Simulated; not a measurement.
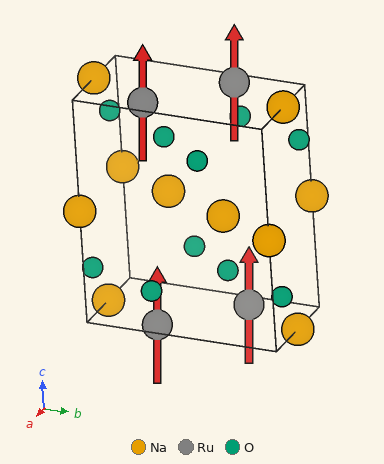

Crystal structure, spheres-only style, seen slightly off an axis. Thin lines show the cell (the run's own, in a reduced setting), with boundary atoms drawn in all their periodic places. Arrows are the site magnetic moments above 0.25 μB (those induced on non-metal atoms are left out); longer means larger, and red and blue are up and down (without spin-orbit coupling the axis itself is arbitrary).

This is the state reached for Na2RuO3. Theory: DFT PBE, scalar-relativistic, plane waves, PAW. Numerical settings: E_cut = 420 eV, k-points about 0.17 Å⁻¹ apart, Gaussian smearing of 0.1 eV, collinear spins.

What do the arrows say about the order?

Ferromagnetic (within this cell). Site moments: 2 Ru +1.1 μB. The net spin moment of the whole cell is 4.0 μB, including what lies between the atoms and on sites without an arrow.

The structure was taken from a structure listed in the Materials Project. Earlier steps of the study, as a rule a relaxation of our own, may have changed the cell and positions, so they can lie some per cent off the listed ones. The program was used for an electronic-structure calculation on it.

Timing: the run behind this (12 atoms in its input, 2 SCF iterations) needed 2.1 min of wall time on 4 threads of Arm Neoverse V2, with a peak memory of 2.6 GiB. The command was `dft run input.yaml --threads 4 --pin off --max-ram 8192MiB --backend cpu --events-out ev --progress --plain --runs-dir out`. The host was shared with other jobs. The program was a development build.
